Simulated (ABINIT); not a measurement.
## Geometry relaxation, with input and output: MoPt

MoPt (P-6m2, 2 atoms in the cell), computed with Kohn-Sham DFT of a periodic cell, PBE, JTH PAW PBE v2.0, no spin polarisation (ABINIT 10.8.3).

The structure derives from a Materials Project entry. The input holds or restrains some coordinates.

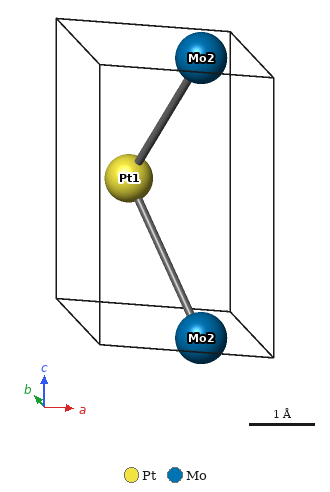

Fig. 1: The starting structure (ball-and-stick view of the cell of the calculation, seen slightly off an axis; atoms are numbered from 1 in the order of the input). An atom can appear more than once, as a periodic image.

## Input file
```python
import json, os
import numpy as np
from ase.constraints import FixSymmetry
from ase.optimize import LBFGS
from ase.filters import FrechetCellFilter
from ase.units import GPa
from ase.calculators.abinit import Abinit, AbinitProfile
from ase import Atoms

atoms = Atoms(['Pt', 'Mo'],
              cell=[[2.8214747274, 0.0, 0.0], [-1.4107373637, 2.44346879, 0.0], [0.0, 0.0, 4.527088]],
              scaled_positions=[[0.3333333333, 0.6666666667, 0.5], [0.6666666667, 0.3333333333, 0.0]],
              pbc=True)

profile = AbinitProfile(command='abinit', pp_paths=[os.path.abspath('pseudos')])
params = dict(
    pps='pawxml', xc='PBE',
    chksymtnons=0,
    tolsym=1e-05,
    ecut=435.3822,
    pawecutdg=870.7644,
    pawxcdev=0,
    pawovlp=-1,
    kptopt=1,
    ngkpt=[11, 11, 6],
    nshiftk=1,
    shiftk=[0.0, 0.0, 0.0],
    ixc=11,
    nband=16,
    occopt=3,
    tsmear=0.05,
    nstep=100,
    tolvrs=1e-09,
    prtwf=0,
    prtden=0,
    ecutsm=0.5,
)

atoms.calc = Abinit(profile=profile, directory='run', **params)
atoms.set_constraint(FixSymmetry(atoms, symprec=1e-4))
opt = LBFGS(FrechetCellFilter(atoms), trajectory='opt.traj')
converged = opt.run(fmax=0.05, steps=30)
print('converged', converged)
print('cell (A)', np.round(atoms.cell[:], 5).tolist())
energy = atoms.get_potential_energy()
forces = atoms.get_forces()
stress = atoms.get_stress()
print(f'energy {energy:.6f} eV')
print('forces (eV/A)')
print(np.round(forces, 5))
print('stress (GPa, Voigt, tension positive)', np.round(stress / GPa, 4))
json.dump(dict(energy=energy, forces=forces.tolist(), stress=stress.tolist(), cell=atoms.cell.tolist(), frac=atoms.get_scaled_positions(wrap=False).tolist()), open('results.json', 'w'))
```

## File abinit.in
```
chksymtnons 0
ecut 435.3822 eV
ecutsm 0.5
ixc 11
kptopt 1
natom 2
nband 16
ngkpt
11 11 6
nshiftk 1
nsppol 1
nstep 100
occopt 3
pawecutdg 870.7644 eV
pawovlp -1
pawxcdev 0
prtden 0
prtwf 0
shiftk
0.0 0.0 0.0
tolsym 1e-05
tolvrs 1e-09
tsmear 0.05 eV
#Definition of the unit cell
acell
1.00000000000000 1.00000000000000 1.00000000000000 Angstrom
rprim
2.81392853023893 -0.00000000000000 0.00000000000000
-1.40696426511947 2.43693359162072 0.00000000000000
0.00000000000000 0.00000000000000 4.52426153100471
chkprim 0 # Allow non-primitive cells
#Definition of the atom types
ntypat 2
znucl 42 78
#Enumerate different atomic species
typat
 2 1
pseudos "./pseudos/Mo.GGA_PBE-JTH.xml,
./pseudos/Pt.GGA_PBE-JTH.xml"
#Definition of the atoms
xcart
-0.00000000026588 3.07009138349704 4.27480760762929
2.65877712964933 1.53504569182527 0.00000000000000
chkexit 1 # abinit.exit file in the running directory terminates after the current SCF
```

Machine: 1 thread of Arm Neoverse V1, 24 GiB of memory available, shared host.

Launch command:
```bash
python run.py
```

## Log
```
Step          Energy          fmax
LBFGS:    0    -2608.999712        0.175126
LBFGS:    1    -2609.000249        0.094172
LBFGS:    2    -2609.001068        0.047002
converged True
cell (A) [[2.81393, -0.0, 0.0], [-1.40696, 2.43693, 0.0], [0.0, 0.0, 4.52426]]
energy -2609.001068 eV
forces (eV/A)
[[0. 0. 0.]
 [0. 0. 0.]]
stress (GPa, Voigt, tension positive) [ 0.0881  0.0881 -0.4855  0.      0.     -0.    ]
```

## Trajectory as extended XYZ (Å, eV, eV/Å), 3 frames, from step=0 to step=2
```
2
Lattice="2.8215 0.0000 0.0000 -1.4107 2.4435 0.0000 0.0000 0.0000 4.5271" Properties=species:S:1:pos:R:3:forces:R:3 step=0 energy=-2608.99971
Pt    0.0000    1.6290    2.2635    0.0000   0.0000   0.0000
Mo    1.4107    0.8145    0.0000    0.0000   0.0000   0.0000
2
Lattice="2.8179 0.0000 0.0000 -1.4090 2.4404 0.0000 0.0000 0.0000 4.5248" Properties=species:S:1:pos:R:3:forces:R:3 step=1 energy=-2609.00025
Pt    0.0000    1.6269    2.2624    0.0000   0.0000   0.0000
Mo    1.4090    0.8135    0.0000    0.0000   0.0000   0.0000
2
Lattice="2.8139 0.0000 0.0000 -1.4070 2.4369 0.0000 0.0000 0.0000 4.5243" Properties=species:S:1:pos:R:3:forces:R:3 step=2 energy=-2609.00107
Pt    0.0000    1.6246    2.2621    0.0000   0.0000   0.0000
Mo    1.4070    0.8123    0.0000    0.0000   0.0000   0.0000
```

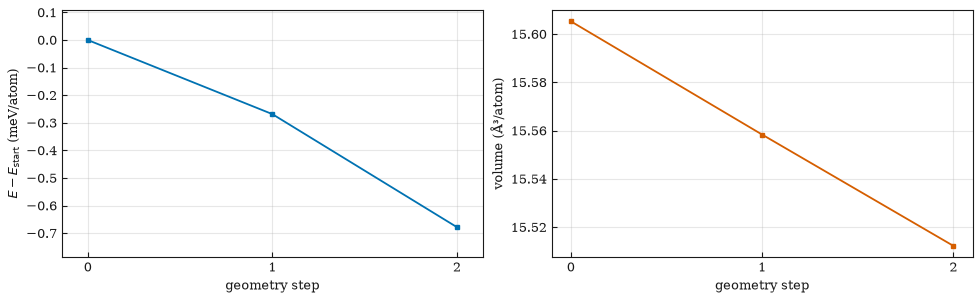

Fig. 2: Progress of the restrained relaxation, step by step (steps are counted from 0). The atoms keep their places relative to the cell (all moves are under 0.005 Å). Cell: a = b 2.821 → 2.814 Å (−0.3 %), c 4.527 → 4.524 Å (−0.1 %). Volume −0.6 %. Among the contacts that change: Mo2–Mo2 2.821 → 2.814 Å, Pt1–Pt1 2.821 → 2.814 Å. The space group stays P-6m2 (No. 187). Over 2 geometry steps the energy falls by 0.7 meV per atom. All forces vanish by symmetry, so only the cell relaxes. (Atoms are counted from 1 in the order of the input.)

## Key numbers

| quantity | value |
| --- | --- |
| outcome | converged under the restraints of the input |
| space group (tolerance 0.01 Å) | P-6m2 (187) |
| electrons treated | 24 |
| free energy | −2609.0005 eV |
| gap on the k-point mesh | none (metallic) |
| pressure | 0.10 GPa |
| final volume | 31.02 Å³ |
| largest force (length of the vector) at the end, held atoms and coordinates included | under 0.001 eV/Å |
| final cell | a = 2.814 Å, b = 2.814 Å, c = 4.524 Å, α = 90.00°, β = 90.00°, γ = 120.00° |
| wall time | 95 s |
| peak memory | 0.11 GiB |

## Remarks

Spin–orbit coupling is left out, which matters for Pt.
